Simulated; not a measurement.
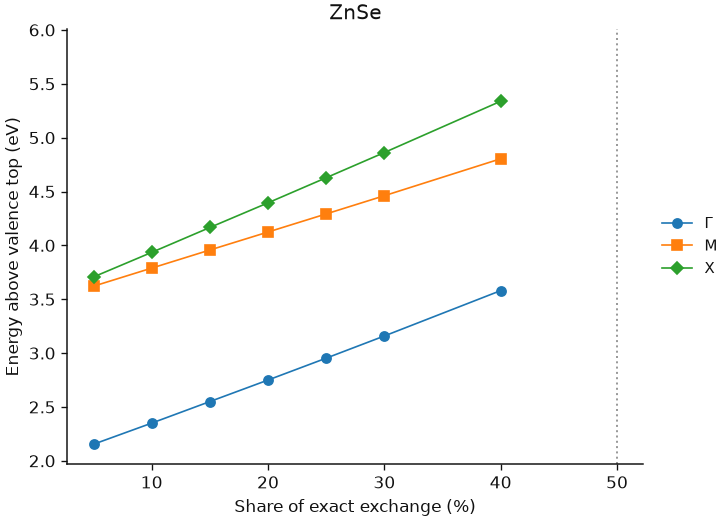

Lowest conduction level at each named k point, counted from the valence-band top at Γ. One run is left out (dotted line).

System: ZnSe, space group P4/nmm, 4 atoms in the cell; a = 4.108 Å, c = 6.070 Å (tetragonal axes). The share of short-range exact exchange is varied in a hybrid of HSE form (ω = 0.2 Å⁻¹). Method: built-in PAW, no spin polarisation, no spin-orbit coupling, 4×4×3 k mesh, 420 eV cutoff.

| exact exchange | Γ (eV) | M (eV) | X (eV) |
| --- | --- | --- | --- |
| 5 % | 2.15 | 3.62 | 3.71 |
| 10 % | 2.35 | 3.79 | 3.94 |
| 15 % | 2.55 | 3.96 | 4.17 |
| 20 % | 2.75 | 4.12 | 4.39 |
| 25 % | 2.95 | 4.29 | 4.63 |
| 30 % | 3.16 | 4.46 | 4.86 |
| 40 % | 3.58 | 4.80 | 5.34 |

Fill in the row for 50 %.

Answer. Fits through the other points give 3.98 eV at Γ, 5.14 eV at M and 5.80 eV at X (straight lines). The run itself gives 4.01, 5.15 and 5.82 eV, within 0.03 eV of the estimates.

The valence top at Γ is twofold at 5 % and single at 50 %, so the reference level changes its character along the series. Spin-orbit coupling is left out, which matters for Se. The k mesh is thin for exact exchange. The PAW data sets were made with another functional. The usual form of ZnSe is zincblende. Shares of exact exchange of 40 % or more usually overstate gaps. A mesh with an odd division misses points of the zone boundary, where a smaller gap can lie.

Cost: 8 timed runs behind this (inputs of 4 atoms) took 30 to 43 s of wall time each (median 36 s), on 2 threads of AMD EPYC 7R13 (Zen 3). Launch command: `dft run input.yaml --threads 2 --pin off --max-ram 5632MiB --backend cpu --events-out ev --progress --plain --runs-dir out`. The hosts were shared, and the program was a development build.
